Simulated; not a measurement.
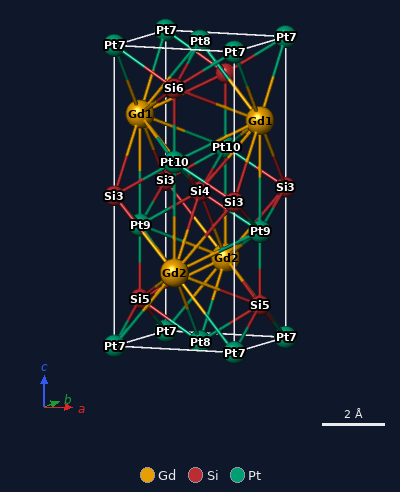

The starting structure (ball-and-stick view of the cell of the calculation, seen slightly off an axis; atoms are numbered from 1 in the order of the input). An atom can appear more than once, as a periodic image.

# GdPt2Si2: geometry relaxation (part 1 of 3)

The run: geometry relaxation of GdPt2Si2 (10 atoms in the cell). Method and program: DFT PBE, scalar-relativistic, plane waves, PAW, spin-polarised.

The structure derives from an entry of the Crystallography Open Database. Figures and captions count atoms from 1; the log counts them from 0 in places.

## Input file
```yaml
crystal:
  lattice:
    - [4.2344259775, 0.0, 0.0]
    - [0.0, 4.2344259775, 0.0]
    - [0.0, 0.0, 9.8409684712]
  atoms:
    - { symbol: Gd, position: [0.0, 0.5, 0.7461126421], spin: 7.65 }
    - { symbol: Gd, position: [0.5, 0.0, 0.2538873579], spin: 7.65 }
    - { symbol: Si, position: [0.0, 0.0, 0.5] }
    - { symbol: Si, position: [0.5, 0.5, 0.5] }
    - { symbol: Si, position: [0.0, 0.5, 0.1321813482] }
    - { symbol: Si, position: [0.5, 0.0, 0.8678186518] }
    - { symbol: Pt, position: [0.0, 0.0, 0.0] }
    - { symbol: Pt, position: [0.5, 0.5, 0.0] }
    - { symbol: Pt, position: [0.0, 0.5, 0.3774234116] }
    - { symbol: Pt, position: [0.5, 0.0, 0.6225765884] }
basis:
  ecutwfc: 420
kpoints:
  mp_grid: { grid: [8, 8, 4] }
hamiltonian:
  xc: pbe
scf:
  occupations: { method: gaussian, width: 0.05 }
  lower_state_search: "off"
output:
  forces: true
  stress: true
  eigenvalues: true
  populations: true
  hubbard: { sites: [{ species: Gd, l: f }] }
magnetization:
  spin_polarized: true
relax:
  adjacent_minimum: "off"
  f_tol: 0.005
  max_steps: 80
  cell: { stress_tol: 0.05 }
```

Launched with:
```bash
dft run input.yaml --threads 8 --pin off --max-ram 14336MiB --backend cpu --events-out ev --progress --plain --runs-dir out
```

## The program's output
```
Gd: projections on atomic orbitals take those of the free atom [Kr 4d10] 4f7 5s2 5p6 5d1 6s2, of charge +0.00 (hamiltonian.pseudopotentials.projection_atoms); the dataset's partial waves leave at most 2.5e-4 of an orbital's norm unspanned inside its sphere
Engine: dft, aarch64-unknown-linux-gnu
Pseudopotentials: kind: paw
Pseudopotential: Gd, paw, valence charge 18, recommended cutoff 420 eV (normal), Gd.paw
Pseudopotential: Si, paw, valence charge 4, recommended cutoff 420 eV (normal), Si.paw
Pseudopotential: Pt, paw, valence charge 18, recommended cutoff 420 eV (normal), Pt.paw
Functional definition: PBE
  parameter kappa = 0.804
  parameter beta = 0.06672455060314922
  exchange = pbe_x(kappa = kappa, mu = beta*pi^2/3)
  correlation = pbe_c(beta = beta)
Crystal: 10 atoms, lattice volume = 176.452 Å³
Basis set: ecut = 420 eV, 3409 PW (Γ), exchange–correlation on 60×60×144 points (8 copies of the dense FFT grid, shifted against one another)
Bands: 84, of which v1, the nominal top of the filled ones, is band 62 counted from 1 (61 counted from 0)
Symmetry: 16 space group operations
Space group: P4/nmm (ITA 129), of the structure as read, at distance tolerance 5.6e-5 Å
Magnetic group: BNS 129.411 (UNI 1071), of the structure as read, at distance tolerance 5.6e-5 Å
k-points: 45 of 256
Non-local potential: Gd, projectors of the file, l = 0: 3, l = 1: 2, l = 2: 2, l = 3: 3
Non-local potential: Si, projectors of the file, l = 0: 2, l = 1: 2, l = 2: 2
Non-local potential: Pt, projectors of the file, l = 0: 3, l = 1: 2, l = 2: 2, l = 3: 1
PAW form: soft (Blöchl's): semilocal exchange-correlation on the pseudo side does not see the compensation charge
PAW one-centre angular grid: Gd, 590 points (default); XC on 64 Gauss nodes
PAW one-centre angular grid: Si, 110 points (default); XC on 64 Gauss nodes
PAW one-centre angular grid: Pt, 590 points (default); XC on 64 Gauss nodes
Initial density: superposition of atomic densities (chi_scale 0.1, normalization cell, long waves kept (reshape's long-wave potential 0.09 eV rms))
Starting moments: Σ|m| = 15.3 μB on 2 of 10 sites
Initial wavefunctions: pseudopotential atomic-orbital guess
Functional: x = pbe(κ = 0.804, μ = 0.2195149727645171), c = pbe(β = 0.06672455060314922)
SCF iter   1: F=—  HF=-71331.795386 eV  |F-HF|=—  |Δ(HF+E_count)|=         —  Δρ=4.90e-1 (↑1.88e-1 ↓4.90e-1)  dr2=1.14e3  dr2_m=5.33e1  M=2.260 μB ∫|m|=2.440 μB  β_m=0.03  ethr=3.10e-3  ⟨swp⟩=6.0  Hψ=27866  notcnv=0  defer=19
Mixer restart at iter 1: flushing history
preconditioner: auto → Kerker (q_TF=auto, 2.573 Å⁻¹)  [metal: Δε(μ)=0.011 eV  Ē_g=8.767 eV  σ=0.050 eV  W_gap=0.12  n_scr=56 (ndim 8)  ℏωp=26.2 eV  f_vac=0.000  D(μ)=9.59/eV (n_scr^D=84)]
spin=Collinear: Kerker preconditioning applied to the charge; magnetization (m = ρ↑ − ρ↓) channel mixes plain (no charge-response kernel on spin).
SCF iter   2: F=—  HF=-71316.853876 eV  |F-HF|=—  |Δ(HF+E_count)|=    1.49e1  Δρ=1.49e-1 (↑1.49e-1 ↓1.18e-1)  dr2=1.06e2  dr2_m=1.77e1  M=12.945 μB ∫|m|=13.282 μB  β_m=0.24  ethr=3.10e-3  ⟨swp⟩=3.1  Hψ=14181  notcnv=0  defer=1126
Mixer restart at iter 2: flushing history
SCF iter   3: F=—  HF=-71311.035401 eV  |F-HF|=—  |Δ(HF+E_count)|=    5.82e0  Δρ=1.59e-1 (↑9.72e-2 ↓1.59e-1)  dr2=1.91e1  dr2_m=2.45e1  M=14.572 μB ∫|m|=15.091 μB  β_m=0.40  ethr=3.10e-3  ⟨swp⟩=3.7  Hψ=15995  notcnv=0  defer=867
Mixer restart at iter 3: flushing history
SCF iter   4: F=—  HF=-71308.335243 eV  |F-HF|=—  |Δ(HF+E_count)|=    2.70e0  Δρ=1.05e-1 (↑6.14e-2 ↓1.05e-1)  dr2=1.11e1  dr2_m=1.00e1  M=14.541 μB ∫|m|=14.887 μB  β_m=0.77  ethr=3.10e-3  ⟨swp⟩=2.7  Hψ=14358  notcnv=0  defer=858
Mixer restart at iter 4: flushing history
SCF iter   5: F=—  HF=-71305.600394 eV  |F-HF|=—  |Δ(HF+E_count)|=    2.73e0  Δρ=3.12e-2 (↑1.97e-2 ↓3.12e-2)  dr2=4.03e0  dr2_m=5.45e-1  M=14.013 μB ∫|m|=14.283 μB  β_m=0.30  ethr=3.10e-3  ⟨swp⟩=2.6  Hψ=13652  notcnv=0  defer=876
SCF iter   6: F=—  HF=-71308.086316 eV  |F-HF|=—  |Δ(HF+E_count)|=    2.49e0  Δρ=3.22e-2 (↑1.08e-2 ↓3.22e-2)  dr2=1.05e0  dr2_m=6.10e-1  M=14.337 μB ∫|m|=14.525 μB  β_m=1.00  ethr=3.10e-3  ⟨swp⟩=2.2  Hψ=10333  notcnv=0  defer=901
SCF iter   7: F=—  HF=-71308.738200 eV  |F-HF|=—  |Δ(HF+E_count)|=   6.52e-1  Δρ=9.40e-3 (↑8.53e-3 ↓9.40e-3)  dr2=4.64e-1  dr2_m=1.89e-3  M=14.167 μB ∫|m|=14.342 μB  β_m=0.30  ethr=8.48e-4  ⟨swp⟩=2.1  Hψ=9260  notcnv=0  defer=904
SCF iter   8: F=—  HF=-71309.780188 eV  |F-HF|=—  |Δ(HF+E_count)|=    1.04e0  Δρ=3.73e-3 (↑2.64e-3 ↓3.73e-3)  dr2=1.02e-1  dr2_m=3.74e-3  M=14.109 μB ∫|m|=14.289 μB  β_m=0.30  ethr=3.74e-4  ⟨swp⟩=2.0  Hψ=12832  notcnv=0  defer=909
Mixer restart at iter 8: flushing history
spin-set hold released at iteration 8 (site moments contracting): the magnetisation degrees of freedom join the quasi-Newton model from the next iteration; the mixer history was flushed
SCF iter   9: F=—  HF=-71310.236557 eV  |F-HF|=—  |Δ(HF+E_count)|=   4.56e-1  Δρ=3.14e-3 (↑2.00e-3 ↓3.14e-3)  dr2=6.61e-2  dr2_m=2.37e-3  M=14.124 μB ∫|m|=14.296 μB  β_m=0.65  ethr=8.19e-5  ⟨swp⟩=2.0  Hψ=9278  notcnv=0  defer=909
SCF iter  10: F=—  HF=-71310.685277 eV  |F-HF|=—  |Δ(HF+E_count)|=   4.49e-1  Δρ=1.65e-3 (↑6.59e-4 ↓1.65e-3)  dr2=1.32e-2  dr2_m=1.11e-3  M=14.086 μB ∫|m|=14.246 μB  β_m=0.64  ethr=5.33e-5  ⟨swp⟩=2.5  Hψ=12465  notcnv=0  defer=909
SCF iter  11: F=—  HF=-71310.684314 eV  |F-HF|=—  |Δ(HF+E_count)|=   9.63e-4  Δρ=9.15e-4 (↑7.50e-4 ↓9.15e-4)  dr2=7.39e-3  dr2_m=5.19e-5  M=14.131 μB ∫|m|=14.282 μB  β_m=0.56  ethr=1.07e-5  ⟨swp⟩=2.1  Hψ=11917  notcnv=0  defer=907
SCF iter  12: F=—  HF=-71310.682988 eV  |F-HF|=—  |Δ(HF+E_count)|=   1.33e-3  Δρ=3.83e-4 (↑3.01e-4 ↓3.83e-4)  dr2=1.35e-3  dr2_m=7.43e-5  M=14.101 μB ∫|m|=14.255 μB  β_m=0.78  ethr=5.96e-6  ⟨swp⟩=2.0  Hψ=9380  notcnv=0  defer=907
SCF iter  13: F=—  HF=-71310.683038 eV  |F-HF|=—  |Δ(HF+E_count)|=   5.02e-5  Δρ=3.14e-4 (↑1.96e-4 ↓3.14e-4)  dr2=1.33e-3  dr2_m=3.08e-5  M=14.088 μB ∫|m|=14.244 μB  β_m=0.77  ethr=1.09e-6  ⟨swp⟩=2.2  Hψ=10300  notcnv=0  defer=907
SCF iter  14: F=—  HF=-71310.682978 eV  |F-HF|=—  |Δ(HF+E_count)|=   6.04e-5  Δρ=1.85e-4 (↑8.32e-5 ↓1.85e-4)  dr2=1.81e-4  dr2_m=6.06e-6  M=14.082 μB ∫|m|=14.238 μB  β_m=0.65  ethr=1.07e-6  ⟨swp⟩=1.6  Hψ=6798  notcnv=0  defer=907
SCF iter  15: F=—  HF=-71310.682936 eV  |F-HF|=—  |Δ(HF+E_count)|=   4.22e-5  Δρ=3.97e-5 (↑2.08e-5 ↓3.97e-5)  dr2=1.49e-5  dr2_m=8.25e-7  M=14.085 μB ∫|m|=14.240 μB  β_m=0.82  ethr=1.46e-7  ⟨swp⟩=1.7  Hψ=8584  notcnv=0  defer=907
SCF iter  16: F=—  HF=-71310.682940 eV  |F-HF|=—  |Δ(HF+E_count)|=   4.45e-6  Δρ=1.78e-5 (↑1.28e-5 ↓1.78e-5)  dr2=3.66e-6  dr2_m=9.92e-8  M=14.085 μB ∫|m|=14.240 μB  β_m=0.85  ethr=1.21e-8  ⟨swp⟩=2.1  Hψ=10533  notcnv=0  defer=907
SCF iter  17: F=—  HF=-71310.682940 eV  |F-HF|=—  |Δ(HF+E_count)|=   2.32e-7  Δρ=6.30e-6 (↑3.23e-6 ↓6.30e-6)  dr2=2.55e-7  dr2_m=1.71e-8  M=14.085 μB ∫|m|=14.240 μB  β_m=0.92  ethr=2.95e-9  ⟨swp⟩=2.0  Hψ=10781  notcnv=0  defer=907
SCF iter  18: F=-71310.682940 eV  HF=-71310.682940 eV  |F-HF|=1.23e-8  |Δ(HF+E_count)|=   2.02e-8  Δρ=2.29e-6 (↑1.16e-6 ↓2.29e-6)  dr2=2.32e-8  dr2_m=1.66e-9  M=14.085 μB ∫|m|=14.240 μB  ethr=8.06e-11  ⟨swp⟩=12.0  Hψ=33387  notcnv=0
SCF 1 converged in 18 iterations: F = -71310.682940 eV  dr2 = 2.32e-8
  greatest PAW one-centre occupation: 1.000 electrons in one spin orbital (limit 2), on the Pt atom at site 9 (counted from 0), in its partial waves of l = 0
relax step   1: F+E_penalty+E_count = -71310.68293998 eV  Δ(F+E_penalty+E_count) = +0.000e0 eV  max|allowed force component| = 9.787e-2 eV/Å  Δτ_max = 0.0000 Å  P = -0.117 GPa  Ω = 176.452 Å³  (18 SCF iters, dr2 threshold 1.00e-7 eV, accepted)
Crystal: 10 atoms, lattice volume = 176.125 Å³
Basis set: ecut = 420 eV, 3397 PW (Γ), exchange–correlation on 60×60×144 points (8 copies of the dense FFT grid, shifted against one another)
Initial density: handed on by an earlier stage of this run
Starting moments: Σ|m| = 15.3 μB on 2 of 10 sites; this step starts from the density that it was given
Initial wavefunctions: those handed on with the density
iter 1 solved again at ethr=8.23e-5 eV; its pass at ethr=3.10e-3 eV (dr2=1.02e-1 eV) is discarded
SCF iter   1: F=—  HF=-71310.615820 eV  |F-HF|=—  |Δ(HF+E_count)|=         —  Δρ=1.24e-2 (↑1.05e-2 ↓1.24e-2)  dr2=1.03e-1  dr2_m=2.10e-1  M=14.056 μB ∫|m|=14.233 μB  β_m=0.30  ethr=8.23e-5  ⟨swp⟩=2.1  Hψ=24380  notcnv=0
preconditioner: auto → Kerker (q_TF=auto, 2.573 Å⁻¹)  [metal: Δε(μ)=0.002 eV  Ē_g=9.303 eV  σ=0.050 eV  W_gap=0.03  n_scr=56 (ndim 8)  ℏωp=26.2 eV  f_vac=0.000  D(μ)=5.88/eV (n_scr^D=46)]
spin=Collinear: Kerker preconditioning applied to the charge; magnetization (m = ρ↑ − ρ↓) channel mixes plain (no charge-response kernel on spin).
SCF iter   2: F=—  HF=-71310.647826 eV  |F-HF|=—  |Δ(HF+E_count)|=   3.20e-2  Δρ=8.96e-3 (↑7.61e-3 ↓8.96e-3)  dr2=4.58e-2  dr2_m=1.10e-1  M=14.066 μB ∫|m|=14.238 μB  β_m=0.65  ethr=8.23e-5  ⟨swp⟩=1.7  Hψ=7681  notcnv=0
SCF iter   3: F=—  HF=-71310.687667 eV  |F-HF|=—  |Δ(HF+E_count)|=   3.98e-2  Δρ=1.77e-3 (↑9.56e-4 ↓1.77e-3)  dr2=2.68e-2  dr2_m=9.44e-4  M=14.032 μB ∫|m|=14.205 μB  β_m=0.54  ethr=3.69e-5  ⟨swp⟩=2.0  Hψ=13673  notcnv=0
SCF iter   4: F=—  HF=-71310.685278 eV  |F-HF|=—  |Δ(HF+E_count)|=   2.39e-3  Δρ=4.84e-4 (↑2.16e-4 ↓4.84e-4)  dr2=3.10e-3  dr2_m=5.98e-5  M=14.075 μB ∫|m|=14.241 μB  β_m=0.53  ethr=2.16e-5  ⟨swp⟩=2.0  Hψ=9260  notcnv=0
SCF iter   5: F=—  HF=-71310.685004 eV  |F-HF|=—  |Δ(HF+E_count)|=   2.74e-4  Δρ=2.41e-4 (↑1.62e-4 ↓2.41e-4)  dr2=1.67e-3  dr2_m=2.64e-5  M=14.064 μB ∫|m|=14.231 μB  β_m=0.64  ethr=2.50e-6  ⟨swp⟩=2.0  Hψ=9501  notcnv=0
SCF iter   6: F=—  HF=-71310.684847 eV  |F-HF|=—  |Δ(HF+E_count)|=   1.58e-4  Δρ=1.08e-4 (↑7.97e-5 ↓1.08e-4)  dr2=4.87e-4  dr2_m=4.52e-6  M=14.067 μB ∫|m|=14.232 μB  β_m=0.62  ethr=1.35e-6  ⟨swp⟩=1.1  Hψ=7205  notcnv=0
SCF iter   7: F=—  HF=-71310.684819 eV  |F-HF|=—  |Δ(HF+E_count)|=   2.79e-5  Δρ=4.83e-5 (↑2.71e-5 ↓4.83e-5)  dr2=3.06e-5  dr2_m=7.92e-7  M=14.068 μB ∫|m|=14.232 μB  β_m=0.74  ethr=3.93e-7  ⟨swp⟩=1.6  Hψ=7352  notcnv=0
SCF iter   8: F=—  HF=-71310.684818 eV  |F-HF|=—  |Δ(HF+E_count)|=   1.17e-6  Δρ=1.33e-5 (↑7.48e-6 ↓1.33e-5)  dr2=8.78e-7  dr2_m=3.26e-8  M=14.068 μB ∫|m|=14.232 μB  β_m=0.76  ethr=2.47e-8  ⟨swp⟩=2.0  Hψ=8426  notcnv=0
SCF iter   9: F=-71310.684818 eV  HF=-71310.684818 eV  |F-HF|=1.14e-8  |Δ(HF+E_count)|=   1.77e-8  Δρ=2.52e-6 (↑2.43e-6 ↓2.52e-6)  dr2=4.47e-8  dr2_m=1.54e-9  M=14.068 μB ∫|m|=14.233 μB  ethr=4.83e-10  ⟨swp⟩=7.8  Hψ=32857  notcnv=0
SCF 2 converged in 9 iterations: F = -71310.684818 eV  dr2 = 4.47e-8
[... from here on the iterations of each SCF are left out, up to the last one ...]
relax step   2: F+E_penalty+E_count = -71310.68481764 eV  Δ(F+E_penalty+E_count) = -1.878e-3 eV  max|allowed force component| = 7.170e-2 eV/Å  Δτ_max = 0.0264 Å  P = +0.032 GPa  Ω = 176.125 Å³  energy of the carried Pulay correction = +1.053e-4 eV  (9 SCF iters, dr2 threshold 5.99e-7 eV, accepted)
Crystal: 10 atoms, lattice volume = 176.172 Å³
preconditioner: auto → Kerker (q_TF=auto, 2.573 Å⁻¹)  [metal: Δε(μ)=0.004 eV  Ē_g=9.312 eV  σ=0.050 eV  W_gap=0.05  n_scr=56 (ndim 8)  ℏωp=26.2 eV  f_vac=0.000  D(μ)=6.47/eV (n_scr^D=56)]
spin=Collinear: Kerker preconditioning applied to the charge; magnetization (m = ρ↑ − ρ↓) channel mixes plain (no charge-response kernel on spin).
SCF 3 converged in 8 iterations: F = -71310.685689 eV  dr2 = 4.59e-8
relax step   3: F+E_penalty+E_count = -71310.68568883 eV  Δ(F+E_penalty+E_count) = -8.712e-4 eV  max|allowed force component| = 1.425e-2 eV/Å  Δτ_max = 0.0115 Å  P = +0.012 GPa  Ω = 176.172 Å³  energy of the carried Pulay correction = +9.004e-5 eV  (8 SCF iters, dr2 threshold 3.21e-7 eV, accepted)
preconditioner: auto → Kerker (q_TF=auto, 2.573 Å⁻¹)  [metal: Δε(μ)=0.008 eV  Ē_g=9.309 eV  σ=0.050 eV  W_gap=0.09  n_scr=56 (ndim 8)  ℏωp=26.2 eV  f_vac=0.000  D(μ)=6.30/eV (n_scr^D=54)]
spin=Collinear: Kerker preconditioning applied to the charge; magnetization (m = ρ↑ − ρ↓) channel mixes plain (no charge-response kernel on spin).
SCF 4 converged in 7 iterations: F = -71310.685723 eV  dr2 = 1.19e-8
relax step   4: F+E_penalty+E_count = -71310.68572326 eV  Δ(F+E_penalty+E_count) = -3.443e-5 eV  max|allowed force component| = 5.293e-3 eV/Å  Δτ_max = 0.0012 Å  P = +0.003 GPa  Ω = 176.172 Å³  energy of the carried Pulay correction = +9.009e-5 eV  (7 SCF iters, dr2 threshold 1.27e-8 eV, accepted)
Crystal: 10 atoms, lattice volume = 176.153 Å³
preconditioner: auto → Kerker (q_TF=auto, 2.573 Å⁻¹)  [metal: Δε(μ)=0.006 eV  Ē_g=9.309 eV  σ=0.050 eV  W_gap=0.06  n_scr=56 (ndim 8)  ℏωp=26.2 eV  f_vac=0.000  D(μ)=6.31/eV (n_scr^D=54)]
spin=Collinear: Kerker preconditioning applied to the charge; magnetization (m = ρ↑ − ρ↓) channel mixes plain (no charge-response kernel on spin).
SCF 5 converged in 7 iterations: F = -71310.685715 eV  dr2 = 6.46e-10
relax step   5: F+E_penalty+E_count = -71310.68571499 eV  Δ(F+E_penalty+E_count) = +8.274e-6 eV  max|allowed force component| = 1.546e-2 eV/Å  Δτ_max = 0.0012 Å  P = +0.010 GPa  Ω = 176.153 Å³  energy of the carried Pulay correction = +9.623e-5 eV  (7 SCF iters, dr2 threshold 1.75e-9 eV, rejected (line search))
Crystal: 10 atoms, lattice volume = 176.170 Å³
preconditioner: auto → Kerker (q_TF=auto, 2.573 Å⁻¹)  [metal: Δε(μ)=0.007 eV  Ē_g=9.309 eV  σ=0.050 eV  W_gap=0.08  n_scr=56 (ndim 8)  ℏωp=26.2 eV  f_vac=0.000  D(μ)=6.26/eV (n_scr^D=54)]
spin=Collinear: Kerker preconditioning applied to the charge; magnetization (m = ρ↑ − ρ↓) channel mixes plain (no charge-response kernel on spin).
SCF 6 converged in 8 iterations: F = -71310.685729 eV  dr2 = 5.01e-11
relax step   6: F+E_penalty+E_count = -71310.68572865 eV  Δ(F+E_penalty+E_count) = -5.390e-6 eV  max|allowed force component| = 1.059e-4 eV/Å  Δτ_max = 0.0005 Å  P = -0.001 GPa  Ω = 176.170 Å³  energy of the carried Pulay correction = +9.093e-5 eV  (8 SCF iters, accepted)
Initial wavefunctions: pseudopotential atomic-orbital guess (no wavefunctions were taken with the density)
iter 1 solved again at ethr=3.24e-7 eV; its pass at ethr=3.10e-3 eV (dr2=4.01e-4 eV) is discarded
SCF iter   1: F=—  HF=-71310.685660 eV  |F-HF|=—  |Δ(HF+E_count)|=         —  Δρ=8.74e-6 (↑8.69e-6 ↓8.74e-6)  dr2=2.12e-8  dr2_m=1.50e-9  M=14.066 μB ∫|m|=14.232 μB  β_m=0.30  ethr=3.24e-7  ⟨swp⟩=3.1  Hψ=49787  notcnv=0
eigensolver tolerance schedule: the retry pair's looser diagonalisation over-reported the residual by 18931.83 of it (diagonalisation noise at an unbounded share of the residual, at the tolerance the schedule requests for it); recorded, not acted on — ethr = c·dr2/N_el stays at c = 1.0e-1
preconditioner: auto → Kerker (q_TF=auto, 2.573 Å⁻¹)  [metal: Δε(μ)=0.007 eV  Ē_g=9.309 eV  σ=0.050 eV  W_gap=0.08  n_scr=56 (ndim 8)  ℏωp=26.2 eV  f_vac=0.000  D(μ)=6.27/eV (n_scr^D=54)]
spin=Collinear: Kerker preconditioning applied to the charge; magnetization (m = ρ↑ − ρ↓) channel mixes plain (no charge-response kernel on spin).
SCF iter   2: F=—  HF=-71310.685658 eV  |F-HF|=—  |Δ(HF+E_count)|=   2.55e-6  Δρ=6.14e-6 (↑6.10e-6 ↓6.14e-6)  dr2=9.75e-9  dr2_m=7.25e-10  M=14.066 μB ∫|m|=14.232 μB  β_m=0.59  ethr=1.71e-11  ⟨swp⟩=3.3  Hψ=18581  notcnv=0
SCF iter   3: F=—  HF=-71310.685659 eV  |F-HF|=—  |Δ(HF+E_count)|=   1.03e-6  Δρ=1.14e-6 (↑1.11e-6 ↓1.14e-6)  dr2=1.72e-9  dr2_m=2.67e-11  M=14.066 μB ∫|m|=14.232 μB  β_m=0.55  ethr=7.86e-12  ⟨swp⟩=2.1  Hψ=11766  notcnv=0
SCF iter   4: F=—  HF=-71310.685659 eV  |F-HF|=—  |Δ(HF+E_count)|=   2.98e-8  Δρ=3.90e-7 (↑2.82e-7 ↓3.90e-7)  dr2=4.79e-10  dr2_m=3.64e-11  M=14.066 μB ∫|m|=14.232 μB  β_m=0.48  ethr=1.38e-12  ⟨swp⟩=2.2  Hψ=10760  notcnv=0
SCF iter   5: F=—  HF=-71310.685659 eV  |F-HF|=—  |Δ(HF+E_count)|=  8.00e-10  Δρ=1.83e-7 (↑1.83e-7 ↓1.68e-7)  dr2=1.48e-10  dr2_m=2.34e-12  M=14.066 μB ∫|m|=14.232 μB  β_m=0.58  ethr=1.00e-12  ⟨swp⟩=1.5  Hψ=8093  notcnv=0
SCF iter   6: F=-71310.685659 eV  HF=-71310.685659 eV  |F-HF|=1.46e-11  |Δ(HF+E_count)|=  1.75e-10  Δρ=5.91e-8 (↑5.91e-8 ↓5.38e-8)  dr2=1.20e-11  dr2_m=8.63e-13  M=14.066 μB ∫|m|=14.232 μB  ethr=1.00e-12  ⟨swp⟩=4.1  Hψ=21643  notcnv=0
SCF 7 converged in 6 iterations: F = -71310.685659 eV  dr2 = 1.20e-11
relax step   7: F+E_penalty+E_count = -71310.68565874 eV  Δ(F+E_penalty+E_count) = +6.992e-5 eV  max|allowed force component| = 1.339e-4 eV/Å  Δτ_max = 0.0000 Å  P = -0.001 GPa  Ω = 176.170 Å³  stress off target by 2.71e-3 GPa  SCF on the basis re-selected at this cell (its energy is not comparable with the rows above)  (6 SCF iters)
```

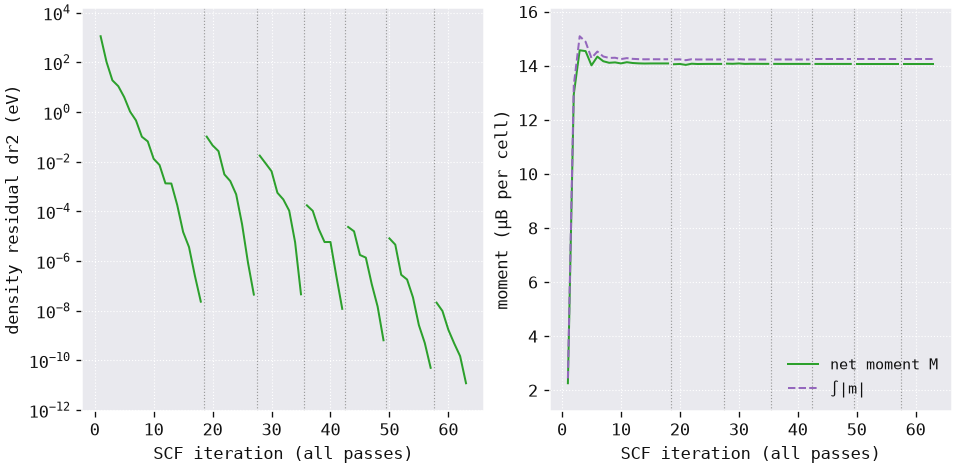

Convergence of the self-consistent field: density residual dr2 and magnetic moment against the SCF iteration. The dotted lines part the SCF passes of the relaxation: geometry steps, rejected trials and re-solves on a re-selected basis. The 7 passes take 6 to 18 iterations each, 63 in all. The net moment goes from 2.3 to 14.1 μB per cell.

Time and hardware: the PBE cell relaxation behind this (10 atoms in its input) needed 1.8 min (wall time) on 8 threads of Arm Neoverse V1, with a peak memory of 1.5 GiB. The host was shared, and the program was a development build.
